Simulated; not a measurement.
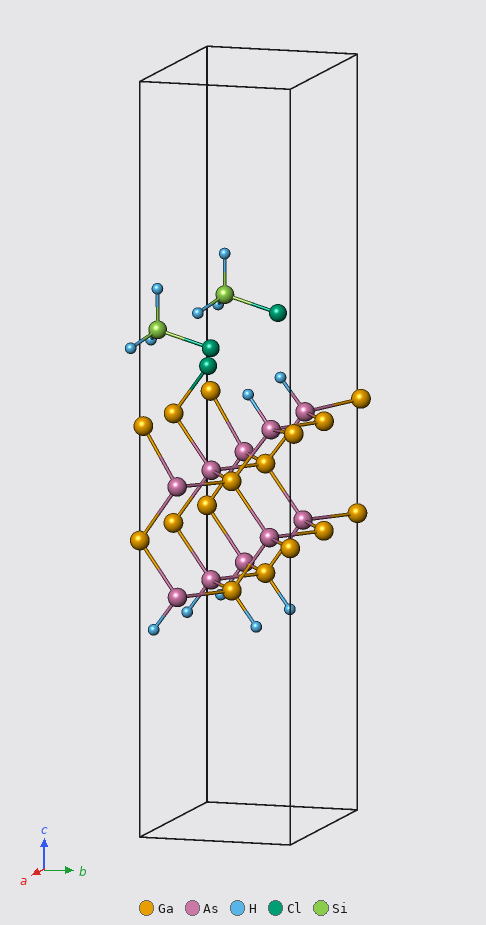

Ball-and-stick drawing of the structure, looking slightly off an axis. The edges of the simulation cell are marked. Finite groups of bonded atoms are drawn whole.

Formula: Ga$_{8}$SiAs$_{8}$H$_{9}$Cl$_{2}$. There are 28 atoms in the cell: 8 Ga, 1 Si, 8 As, 9 H, 2 Cl. Each Si is bonded to three H and one Cl in a distorted tetrahedral arrangement.

Its origin is a structure based on an entry of the Crystallography Open Database, from which, or from its relaxed cell, a slab was cut and an adsorbate added. Earlier steps of the study may have refined or changed the cell and positions. It was the input of a calculation with the program.

The PBE+D3(BJ) single point behind this needed 35 s of wall time on 8 threads of Intel Xeon Platinum 8559C (Emerald Rapids). Shared host; development build.
